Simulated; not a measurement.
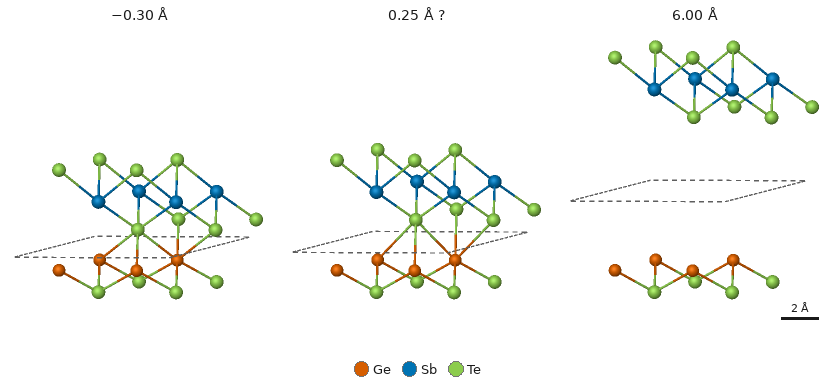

A crystal of GeSb2Te4 (R3m): the crystal is pulled apart rigidly along the normal of the (0 0 −1) plane of the conventional cell, at a cut between a plane of Ge below and one of Te above, 2.20 Å apart. One cut stands in each cell, which starts 14.1 Å high; nothing is relaxed, and the dashed outline marks the cut. Style: ball-and-stick. Shown: the layers on both sides of the cut, from the side, nearly along the cut plane.

These are results of an electronic-structure code, DFT PBE, scalar-relativistic, plane waves, PAW, not measurements. (plane-wave cutoff 420 eV; k-point mesh 9 × 9 × 3; occupations gaussian; smearing width 0.03 eV; no spin polarisation). Energies (free energies at the smearing named) are counted from the relaxed crystal.

```csv
opening (Å),ΔE per area (J/m²)
−0.30,0.053
0.00,0.000
0.25,?
0.50,0.065
1.00,0.157
1.50,0.222
2.00,0.259
3.00,0.290
4.50,0.301
6.00,0.304
```

Question: Estimate the missing energy from the other rows, and compare with the calculation.

Answer: A straight line between the two neighbours gives 0.033 J/m². A cubic through the four nearest rows (−0.30, 0.00, 0.50, 1.00) gives, with Lagrange weights, (−0.1502)(0.053) + (0.6875)(0.000) + (0.5156)(0.065) + (−0.0529)(0.157) = 0.017 J/m². The calculation gives 0.021 J/m², so the cubic is 0.004 J/m² too low and the straight line 0.012 J/m² too high, as the curve bends upwards here.

The whole profile:

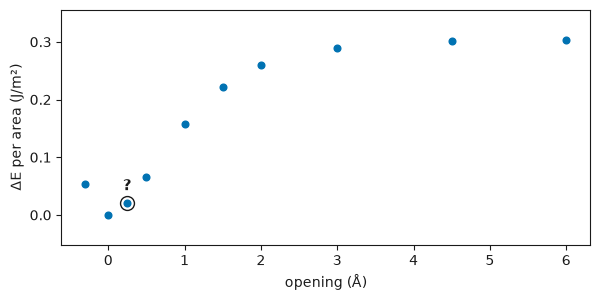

Limits of the set-up: layers or molecules are held without a dispersion correction, so any spacing between them is unreliable.

Time and hardware: 10 of the runs behind this (PBE single point; inputs of 7 atoms) took 20 to 29 s of wall time each (median 23 s), on 2 threads of Intel Xeon 6975P-C (Granite Rapids). Launch command: `dft run input.yaml --threads 2 --pin off --max-ram 5120MiB --backend cpu --events-out ev --progress --plain --runs-dir out`. The hosts were shared, so the times are rough. The program was a development build.
